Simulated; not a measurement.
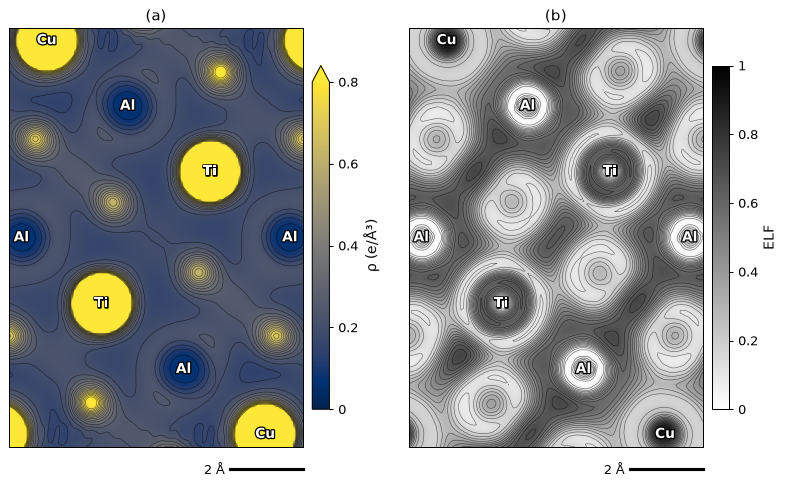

Figure 1: Ti17Al6Cu (cell with a defect). (a) valence electron density; (b) ELF on the (11̄0) plane of the calculation cell.

Computed without spin polarisation.

Theory: DFT PBE, scalar-relativistic, plane waves, PAW.

In a PAW calculation such maps are meaningful between the atoms, not at the nuclei.

```
Cu Ti Al
1.0
     5.75534    0.00000    4.65414
    -2.87767    4.98427    4.65414
    -2.87767   -4.98427    4.65414
Cu Ti Al
1 17 6
Direct
  0.57822 0.92178 0.75000
  0.91350 0.25125 0.07888
  0.24875 0.58650 0.42112
  0.41579 0.58579 0.75220
  0.74336 0.91911 0.08489
  0.08004 0.24623 0.42252
  0.42241 0.24429 0.58294
  0.75404 0.58306 0.91264
  0.08089 0.91240 0.25728
  0.08358 0.74458 0.92225
  0.41465 0.08535 0.25000
  0.75542 0.41642 0.57775
  0.25571 0.07759 0.91706
  0.58760 0.41911 0.24272
  0.91694 0.74596 0.58736
  0.25377 0.41996 0.07748
  0.58089 0.75664 0.41511
  0.91421 0.08421 0.74780
  0.08714 0.41286 0.75000
  0.41533 0.75311 0.08367
  0.74689 0.08467 0.41633
  0.58427 0.24894 0.91295
  0.91554 0.58446 0.25000
  0.25106 0.91573 0.58705
```

**Read the bonding off the picture.**

- The plane passes through Cu, Ti and Al nuclei.
- Atoms just off the plane (Ti, 0.8 Å away) can leave unmarked features too.
- Ti–Al (2.86 Å): ρ at the midpoint is about 0.2 e/Å³; the ELF is about 0.40 at the midpoint.
- Between the atoms the lowest density in this plane is 0.14 e/Å³.
- The ELF has a maximum of about 0.75 in the space between the atoms, on no atom or two-centre bond.
- The features right at Cu and Ti lie inside the PAW spheres, where the map follows smoothed inner orbitals and isn't to be read closely.

Run time: the PBE relaxation behind this (24 atoms in its input) needed 3.1 min of wall time on 4 threads of Arm Neoverse V2, with a peak memory of 1.9 GiB. Command: `dft run input.yaml --threads 4 --pin off --max-ram 10240MiB --backend cpu --events-out ev --progress --plain --runs-dir out`. The host was shared, so the time is rough. The program was a development build.
